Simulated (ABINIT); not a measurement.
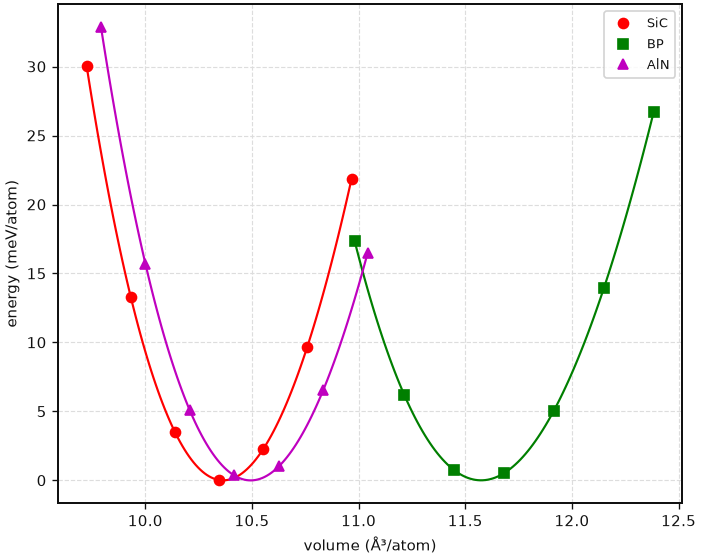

The picture above shows the energy against volume, with one curve for each compound, for AlN, BP and SiC (all in space group F-43m (No. 216)).

Computed with ABINIT 10.8.3: plane-wave DFT, no spin polarisation; energies at scaled volumes of the given cell, shape and fractions fixed, counted from the fit's minimum, third-order Birch-Murnaghan fit. Level: WC.

- k mesh: 10×10×10
- occupations: Fermi–Dirac
- smearing width: 0.05 eV
- potentials: PseudoDojo NC SR PBEsol v0.4.1 standard

Settings that differ: SiC: wave cutoff 1120 eV; BP: wave cutoff 1030 eV; AlN: wave cutoff 1140 eV.

Tabulate the plotted points.

SiC:
```tsv
volume (Å³/atom)	energy (meV/atom)
9.73	30.06
9.93	13.31
10.14	3.51
10.35	0.02
10.55	2.26
10.76	9.68
10.97	21.82
```

BP:
```tsv
volume (Å³/atom)	energy (meV/atom)
10.98	17.37
11.21	6.17
11.45	0.73
11.68	0.52
11.92	5.06
12.15	13.92
12.38	26.69
```

AlN:
```tsv
volume (Å³/atom)	energy (meV/atom)
9.79	32.87
10.00	15.70
10.21	5.07
10.42	0.36
10.63	1.01
10.83	6.54
11.04	16.48
```

Note: pressures at fixed basis lie under the slope of the energies.

Cost: 3 timed runs behind this (WC equation of state; inputs of 2 atoms) took 55 to 86 s of wall time each, on one thread of AMD EPYC 9R45 (Zen 5) or Arm Neoverse V2. Launch command: `abinit run.abi > log 2>&1`. The hosts were shared with other jobs.
